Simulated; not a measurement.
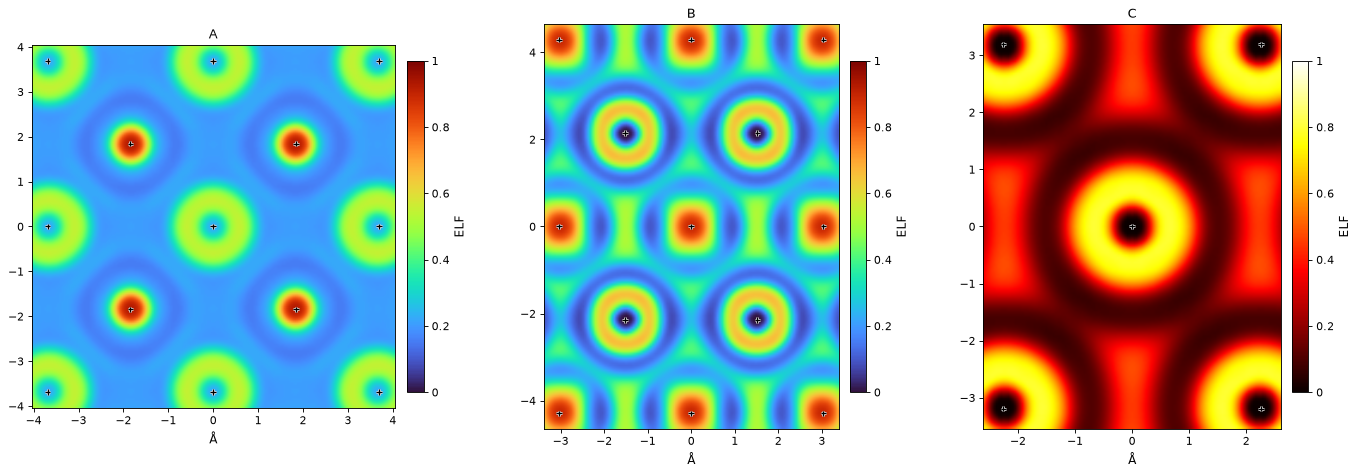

The electron localisation function of 3 systems, each on a plane through atoms (crosses mark nuclei in the plane).

Computed with Kohn-Sham DFT of a periodic cell, PBEsol, built-in PAW.

System 1: TiFe, the (110) plane of the conventional cell. Space group Pm-3m; computed pressure about −20 GPa in this cell; the program warned that a starting moment wasn't kept; spin-polarised, but the moments vanished.

```
Fe Ti
1.0
     3.03437    0.00000    0.00000
     0.00000    3.03437    0.00000
     0.00000    0.00000    3.03437
Fe Ti
1 1
Direct
  0.00000 0.00000 0.00000
  0.50000 0.50000 0.50000
```

System 2: Eu, the (011) plane of the conventional cell. Space group Im-3m; computed pressure about −2 GPa in this cell; no Hubbard U on the f states and no spin–orbit coupling; spin-polarised.

```cif
data_structure
_symmetry_space_group_name_H-M 'P 1'
_symmetry_Int_Tables_number 1
_cell_length_a 4.5120
_cell_length_b 4.5120
_cell_length_c 4.5120
_cell_angle_alpha 90.000
_cell_angle_beta 90.000
_cell_angle_gamma 90.000
_cell_volume 91.85
loop_
_atom_site_label
_atom_site_type_symbol
_atom_site_fract_x
_atom_site_fract_y
_atom_site_fract_z
_atom_site_occupancy
Eu1 Eu 0.00000 0.00000 0.00000 1
Eu2 Eu 0.50000 0.50000 0.50000 1
```

System 3: Cu3Pd, the (010) plane of the conventional cell. Space group Pm-3m; computed pressure about −5 GPa in this cell.

```
Pd Cu
1.0
     3.69000    0.00000    0.00000
     0.00000    3.69000    0.00000
     0.00000    0.00000    3.69000
Pd Cu
1 3
Direct
  0.00000 0.00000 0.00000
  0.50000 0.50000 0.00000
  0.50000 0.00000 0.50000
  0.00000 0.50000 0.50000
```

### Match each panel to its system.

Panel A is system 3, Cu3Pd: the plane holds Pd and Cu. Cu–Pd (2.61 Å): the ELF is about 0.20 at the midpoint; no shared electron pair shows on this line. Panel B is system 1, TiFe: the plane holds Fe and Ti. Ti–Fe (2.63 Å): the ELF is about 0.25 at the midpoint (no shared electron pair shows on this line). Panel C is system 2, Eu: the plane holds Eu. Eu–Eu (3.91 Å): the ELF is about 0.15 at the midpoint: no shared electron pair shows on this line.

Cost: 3 timed runs behind this (PBEsol single point) took 2.4 to 3.6 s of wall time each, on 1 to 2 threads of Arm Neoverse V1 or Intel Xeon at 2.3 GHz. Launch command of the longest: `dft run input.yaml --threads 2 --pin off --max-ram 5632MiB --backend cpu --events-out ev --progress --plain --runs-dir out`. The hosts were shared, and the program was a development build.
